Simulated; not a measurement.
# Calculations on SnO$_{2}$

## 1. Relaxation

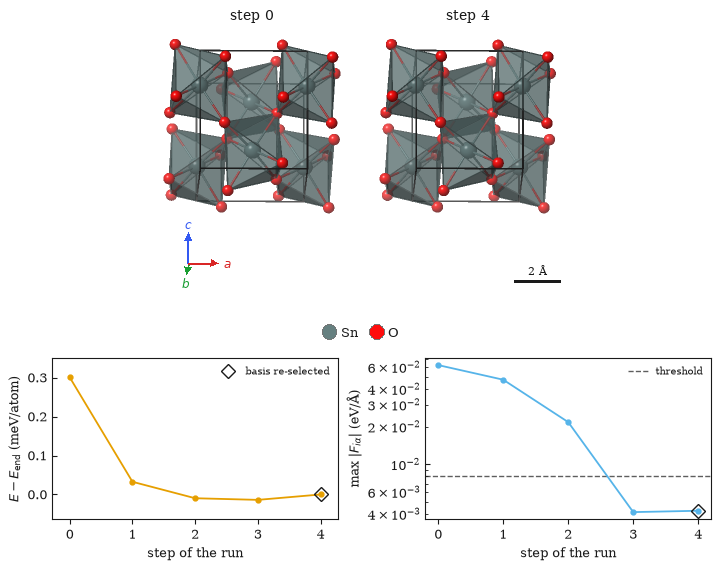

First and last geometry of a relaxation of crystalline SnO₂ (set up in Pbcn), with the history of the run. A polyhedral model of the cell of the calculation, seen from a free direction.

Case: uniaxial strain along c of +2.0 %; a, b and atoms relaxed.

The calculation used DFT r2SCAN, scalar-relativistic, plane waves, PAW. Set-up: plane-wave cutoff 500 eV; k-point mesh 6 × 6 × 6; occupations gaussian; smearing width 0.02 eV; no spin polarisation; cell relaxed at fixed c, angles; force threshold 0.008 eV/Å; at most 40 steps.

What do the curves and the structures tell?

Answer. It converged. The largest moves relative to the cell, 0.010 Å, are those of Sn atoms. By element the largest moves are Sn 0.010 Å, O 0.006 Å. The volume changes by −0.2 %, with a 4.709 → 4.683 Å (−0.5 %), b 5.715 → 5.732 Å (+0.3 %), c unchanged at 5.343 Å. Some distances before and after: O–Sn 2.087 → 2.081 Å. The space group stays Pbcn (No. 60). The energy falls by 0.3 meV per atom in 3 accepted moves (4 points after the start). The largest force component goes from 0.062 to 0.0043 eV/Å. Pressure: −2.23 GPa at the start and −1.60 GPa at the end. At 1 point the geometry stayed and the basis and grid were re-selected for the new cell (energy shift of less than 0.05 meV per atom at most each time). Cost: 5.6 min on 2 threads of Intel(R) Xeon(R) Processor @ 2.50GHz (Skylake/Cascade Lake), on a shared host, peak memory 1.1 GiB.

```
step  E − E(0), meV/atom  largest force component, eV/Å  pressure, GPa  volume, Å³/atom                      note
   0                0.00                         0.0623          -2.23           11.980                          
   1               -0.27                         0.0476          -1.59           11.947                          
   2               -0.31                         0.0218          -1.53           11.947                          
   3               -0.31                         0.0041          -1.60           11.952                          
   4               -0.30                         0.0043          -1.60           11.952  same geometry, new basis
```

## 2. Relaxation

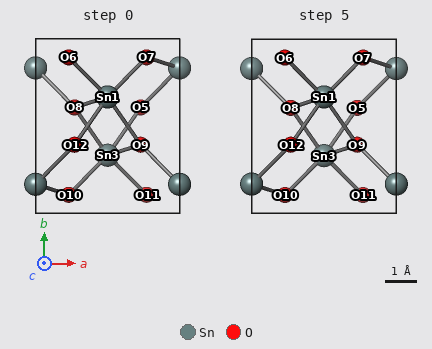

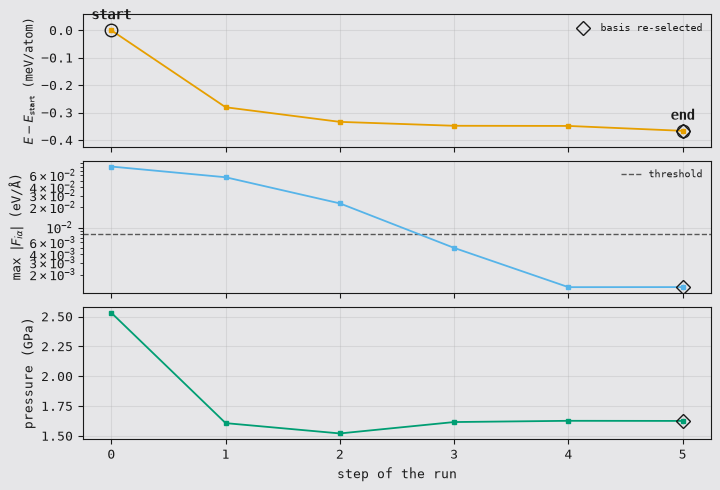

First and last geometry of a relaxation of solid SnO₂ (set up in Pbcn), with the history of the run. Style: ball-and-stick. Shown: the cell of the calculation, along the c axis.

Case: uniaxial strain along c of -2.0 %; a, b and atoms relaxed.

The calculation used an electronic-structure code, DFT r2SCAN, scalar-relativistic, plane waves, PAW. (plane-wave cutoff 500 eV; k-point mesh 6 × 6 × 6; occupations gaussian; smearing width 0.02 eV; no spin polarisation; cell relaxed at fixed c, angles; force threshold 0.008 eV/Å; at most 40 steps)

Question: What do the curves and the structures tell?

Answer: It converged. The largest moves relative to the cell, 0.010 Å, are those of Sn atoms. By element the largest moves are Sn 0.010 Å, O 0.006 Å. Cell: a 4.756 → 4.781 Å (+0.5 %), b 5.772 → 5.759 Å (−0.2 %), c unchanged at 5.133 Å. Volume +0.3 %. Near-neighbour distances that change, for instance: O–Sn 2.042 → 2.049 Å. The space group stays Pbcn (No. 60). Over 4 accepted moves (5 points after the start) the energy falls by 0.4 meV per atom. The largest force component goes from 0.081 to 0.0013 eV/Å. The pressure goes from 2.53 to 1.63 GPa. The SCF was repeated once at an unchanged geometry on a basis and grid sized afresh for the cell, which shifted the energy by less than 0.05 meV per atom at most.

## 3. A change

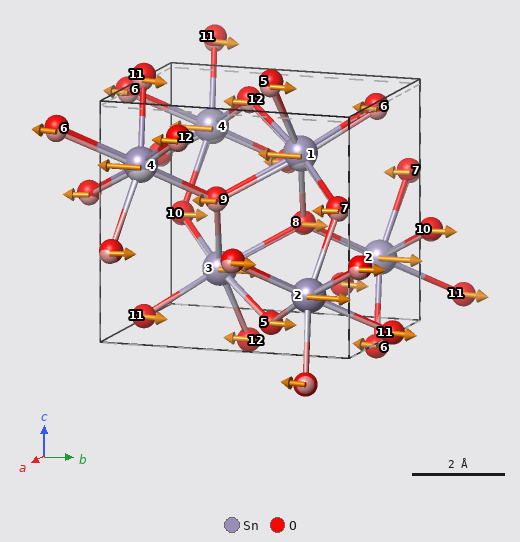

A crystal of SnO2 (set up in Pbcn), drawn pale, and a changed version of it, drawn solid. The orange arrows show how the atoms are displaced (without the part that the change of the cell carries along), magnified 50 times. A ball-and-stick model of the cell of the calculation, seen slightly off an axis.

Level of theory: DFT r2SCAN, scalar-relativistic, plane waves, PAW. Settings: plane-wave cutoff 500 eV; k-point mesh 6 × 6 × 6; occupations gaussian; smearing width 0.02 eV; no spin polarisation.

What was done to the structure, and with what result?

Answer. Uniaxial strain along c, +2.0 %, is applied. The a and b axes and the atoms are relaxed. The volume changes by +0.7 %, with a 4.732 → 4.683 Å (−1.0 %), b 5.743 → 5.732 Å (−0.2 %), c 5.238 → 5.343 Å (+2.0 %). The largest moves relative to the cell, 0.020 Å, are those of Sn1, Sn2, Sn3 and Sn4. Sn4 goes along −b. Largest moves by element: Sn 0.020 Å, O 0.012 Å. Some distances before and after: O–Sn 2.064 → 2.081 Å, O–Sn 2.107 → 2.101 Å, O–Sn 2.035 → 2.039 Å. The space group stays Pbcn (No. 60). It costs 3.5 meV per atom. The pressure goes from 0.0 to −1.6 GPa. The principal stresses (compression positive) are −4.8 GPa along c and none across it.
